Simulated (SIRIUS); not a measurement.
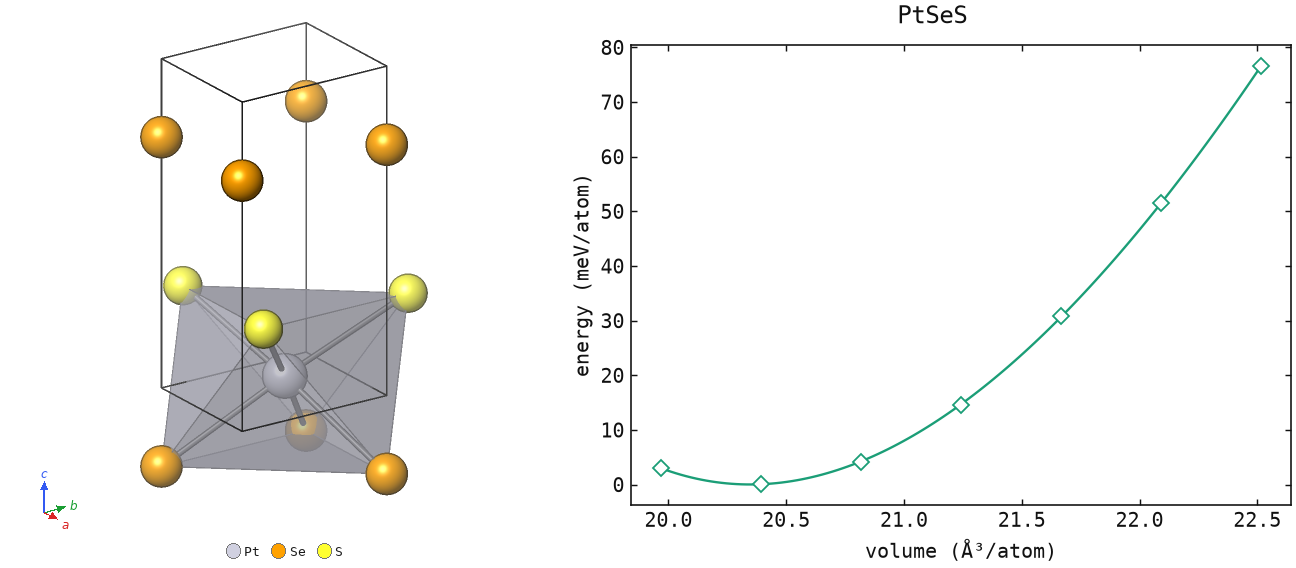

The figure shows the energy against volume for PtSeS, space group P3m1 (No. 156). The conventional cell is drawn beside the plot.

Cell as given: a = 3.682 Å, b = 3.682 Å, c = 5.426 Å, α = 90.00°, β = 90.00°, γ = 120.00°; 3 atoms.

How it was computed, with SIRIUS 7.12.0: all-electron LAPW DFT, no spin polarisation; energies at scaled volumes of the given cell, shape and fractions fixed, counted from the fit's minimum, third-order Birch-Murnaghan fit. Level: PBEsol.

```json
{"setting": "k mesh", "value": "8×8×5"}
{"setting": "occupations", "value": "Fermi–Dirac"}
{"setting": "smearing width", "value": "0.05 eV"}
{"setting": "potentials", "value": "all electron FP LAPW"}
{"setting": "program settings", "value": "basis apw+lo standard, gk cutoff 3.89 1/bohr, pw cutoff 20 1/bohr"}
```

Q: What equilibrium volume and bulk modulus follow from the curve?

A: A third-order Birch–Murnaghan fit gives V0 = 20.35 Å³/atom, B0 = 130 GPa and B′ = 5.1.

Keep in mind: spin-orbit coupling left out, heavy elements; shape and atomic fractions are frozen while scaling, which makes layered, chain and framework solids too stiff.

The computed values:

```csv
volume (Å³/atom),energy (meV/atom)
19.97,2.95
20.39,0.13
20.82,4.17
21.24,14.65
21.67,30.77
22.09,51.52
22.52,76.67
```

Run time: the PBEsol equation of state behind this (3 atoms in its input) took 17 min of wall time on one thread of Intel Xeon 6975P-C (Granite Rapids). The host was shared with other jobs.
